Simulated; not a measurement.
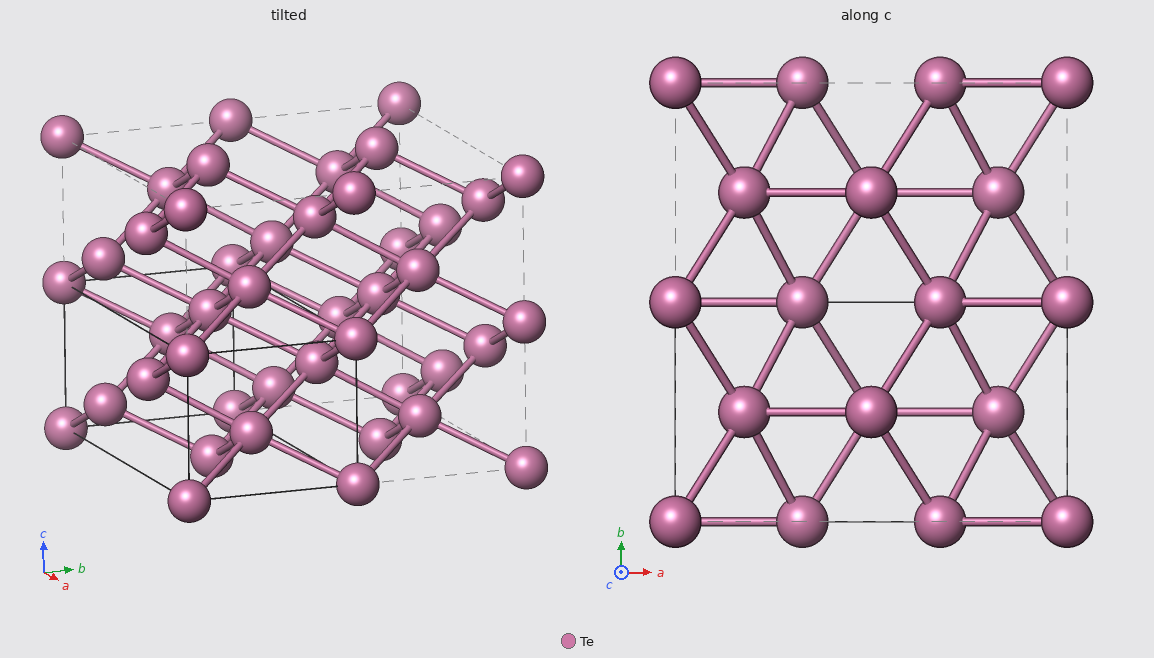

Ball-and-stick representation of a periodic structure, projected slightly off an axis and along the c axis. The structure is repeated 1×2×2 times; solid lines mark one conventional unit cell. Cell: a = 8.638 Å, b = 4.837 Å, c = 3.960 Å, α = 90.00°, β = 91.93°, γ = 90.00°.

The element is tellurium. The structure has C2/m (No. 12) symmetry and a base-centred monoclinic lattice. The cell holds six atoms. Neighbours within bonding distance: Te 5 to 6 (mean 5.3).

Provenance: a structure as deposited in the Crystallography Open Database. The cell was then strained or its atoms displaced on purpose. It was run through an electronic-structure code as a DFT input.

At this level of theory the cell isn't at rest (compressed, at 6 GPa), so its distances can differ from those at equilibrium, the more so the softer the solid.

Cost: the run behind this (3 atoms in its input) took 23 s (wall time) on one thread of Arm Neoverse N1, with a peak memory of 0.48 GiB. The host was shared, and the program was a development build.
